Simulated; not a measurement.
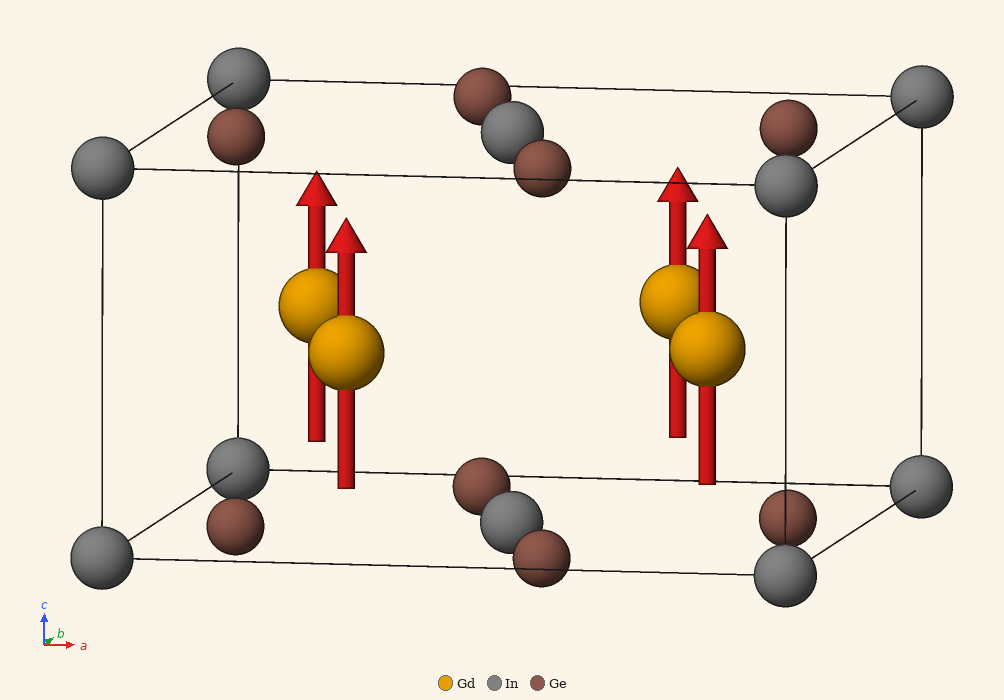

View slightly off an axis, drawn as a spheres-only model. The simulation cell is drawn as a box. Arrows are the site magnetic moments above 0.25 μB; longer means larger, and red and blue are up and down (without spin-orbit coupling the axis itself is arbitrary).

This is the state reached for Gd2InGe2. The calculation used DFT PBE, scalar-relativistic, plane waves, PAW, with a cutoff energy of 420 eV, k-grid 4×4×6, Gaussian smearing of 0.05 eV, collinear spins.

Which kind of magnetic order is this?

Answer. Ferromagnetic (within this cell). Site moments: 4 Gd +6.9 μB. The net spin moment of the whole cell is 28.1 μB, including what lies between the atoms and on sites without an arrow.

The cell started as a measured structure from the Crystallography Open Database. The cell was then strained or its atoms displaced on purpose. It went into a calculation with the program.

Time and hardware: the PBE single point behind this (10 atoms in its input) needed 74 s of wall time on 4 threads of AMD EPYC 7R43 (Zen 3), with a peak memory of 2 GiB. The host was shared, and the program was a development build.
